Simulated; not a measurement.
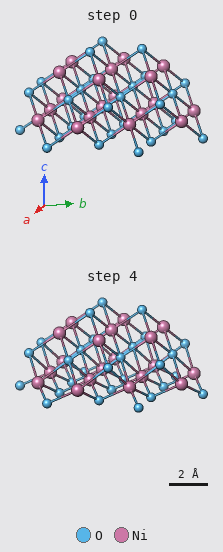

The structure of a slab of composition Ni5O6 (cut from the Fm-3m phase) before (top) and after (bottom) a relaxation, at one scale.

The picture is a ball-and-stick view of the atoms within 5.8 Å of the atom that moves most (axes of the 2 × 3 repeat of the cell, outlined in the plane, without the vacuum), seen slightly off an axis.

Case: (1 1 1) slab, atoms relaxed. The slab is the (1 1 1) face of NiO.

All numbers below come from DFT PBEsol, scalar-relativistic, plane waves, PAW. Settings: plane-wave cutoff 420 eV; k-point mesh 12 × 12 × 1; occupations gaussian; smearing width 0.1 eV; collinear spin; dipole correction; atoms relaxed in a fixed cell; force threshold 0.02 eV/Å; at most 60 steps.

Summarise the run.

Answer. The largest moves relative to the structure's centre, 0.30 Å, are those of O atoms. Largest moves by element: O 0.30 Å, Ni 0.08 Å. The cell doesn't change. Near-neighbour distances that change, for instance: Ni–O 2.058 → 1.863 Å, Ni–O 2.058 → 2.125 Å, Ni–O 2.058 → 2.046 Å. Among the angles between lasting bonds that change: O–Ni–O 90.0° → 102.7°, Ni–O–Ni 90.0° → 102.7°, O–Ni–O 180.0° → 167.9°. After 3 accepted moves (4 points after the start) the energy has fallen by 1.798 eV per cell of the calculation. The largest force component goes from 3.9 to 0.012 eV/Å. 1 step only repeated the SCF at the same geometry. The program noted that the starting moments weren't kept. The run may lie on a higher electronic state than the lowest, so the end point isn't shown to be the ground-state structure. Cost: 27 min on 1 thread of Intel(R) Xeon(R) Processor @ 2.50GHz (Skylake/Cascade Lake) (shared host), peak memory 1.7 GiB.
